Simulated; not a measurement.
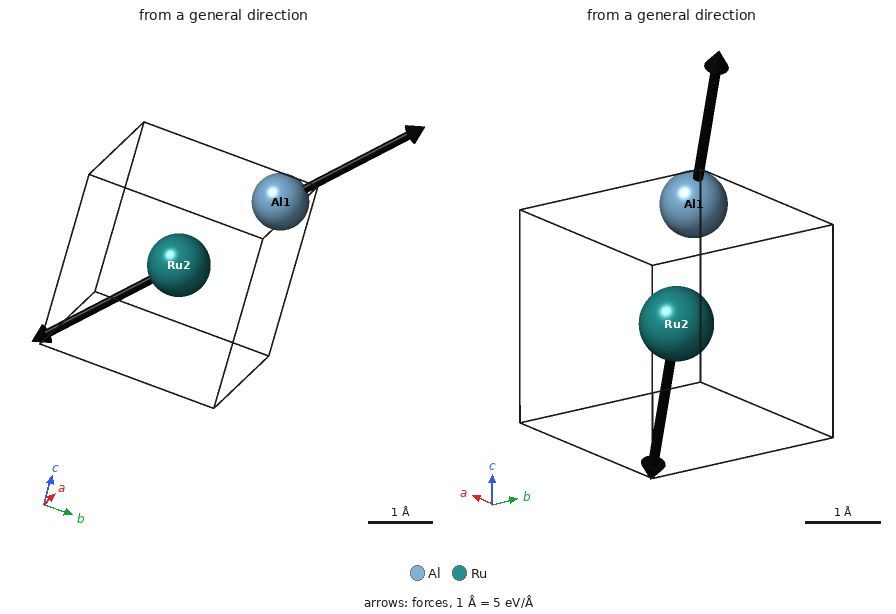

An orthographic spheres-only view of the structure, from two general directions. The frame is the simulation cell; atoms at its boundary are shown with their periodic copies. The arrows are the computed forces on the atoms.

System: AlRu. Theory: DFT PBE, scalar-relativistic, plane waves, PAW. Numerical settings: a basis cut at 420 eV, Brillouin-zone sampling on a 16×16×16 mesh, Gaussian smearing of 0.15 eV, no spin polarisation.

### Do the forces show a relaxed structure?

No. The atoms still feel forces of up to about 11 eV/Å, far above a usual threshold of 0.01 to 0.03 eV/Å.

### Which atom is furthest from force balance?

Al1 and Ru2, about 11 eV/Å.

The starting point was a structure as deposited in the Crystallography Open Database. The cell was then strained or its atoms displaced on purpose. The program was used for an electronic-structure calculation on it.

Timing: the PBE single point behind this (2 atoms in its input) took 27 s on one thread of AMD EPYC 7R43 (Zen 3), with a peak memory of 0.78 GiB. The host was shared with other jobs. The program was a development build.
